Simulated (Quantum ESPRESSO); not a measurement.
## Geometry relaxation of BN (part 3 of 3)

The same run, continued: BN (4 atoms in the cell); Kohn-Sham DFT of a periodic cell, RPBE, GBRV 1.5 LDA, no spin polarisation (Quantum ESPRESSO 7.5); cutoff 612.26 eV, 8×8×5 k-mesh, cold smearing of 0.05 eV. The structure derives from a Materials Project entry.

Geometry of the input (Å; fractional positions):
```
0.0000  -1.8130  -1.8130
-1.8130  0.0000  -1.8130
1.8130  1.8130  -3.6260
B  0.5119  0.4948  0.4883
B  0.0207  0.9852  0.0025
N  0.3529  0.3800  0.8815
N  0.8645  0.8901  0.3777
```

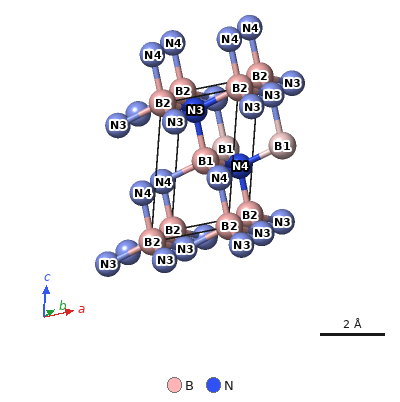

*The input geometry (ball-and-stick view of the cell of the calculation, seen slightly off an axis; neighbours outside the cell are drawn fainter; atoms are numbered from 1 in the order of the input). An atom can appear more than once, as a periodic image.*

**Results in brief**

```json
{"quantity": "outcome", "value": "converged"}
{"quantity": "space group (tolerance 0.01 Å)", "value": "P1 (1) → F-43m (216)"}
{"quantity": "electrons treated", "value": "16"}
{"quantity": "free energy", "value": "−730.5317 eV"}
{"quantity": "Fermi energy", "value": "13.375 eV"}
{"quantity": "gap on the k-point mesh", "value": "4.70 eV"}
{"quantity": "final volume", "value": "23.84 Å³"}
{"quantity": "largest force (length of the vector) at the end", "value": "0.004 eV/Å"}
{"quantity": "final cell", "value": "a = 2.564 Å, b = 2.564 Å, c = 4.441 Å, α = 73.22°, β = 73.22°, γ = 60.00°"}
{"quantity": "hardware", "value": "1 thread of AMD EPYC (Zen 3), 16 GiB of memory available, shared host"}
{"quantity": "wall time", "value": "5 min"}
{"quantity": "peak memory", "value": "0.12 GiB"}
```

Further notes kept with the run: potentials made for another functional. Points of doubt noted for this run: potentials made for another functional.
